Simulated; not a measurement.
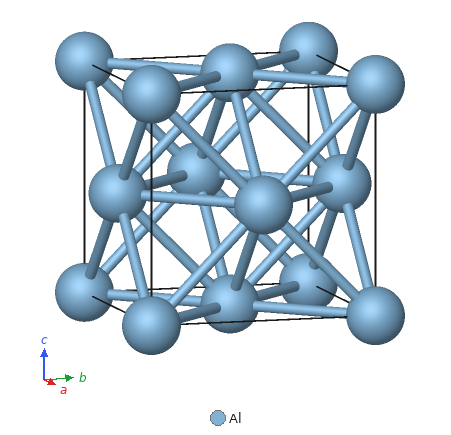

We look at a ball-and-stick model of the crystal slightly off an axis. Atoms at the boundary of the conventional unit cell (the box) are drawn once for each face, edge or corner they touch.

What structure is drawn here?

The element is aluminium. It belongs to space group Fm-3m (No. 225) and has a face-centred cubic lattice. Prototype: face-centred cubic (Cu type). The cell holds four atoms. The neighbours of Al are twelve Al in a cuboctahedral arrangement. The bonds build a three-dimensional framework.

The initial geometry was a structure as deposited in the Crystallography Open Database. The cell was then strained or its atoms displaced on purpose. It went into a calculation with the program.

At this level of theory the run's own cell isn't at rest (stretched, at -8 GPa), so its distances can differ from those at equilibrium, the more so the softer the solid.

Timing: the PBE single point behind this needed 2.3 s of wall time on one thread of Arm Neoverse V1, with a peak memory of 0.28 GiB. The host was shared, and the program was a development build.
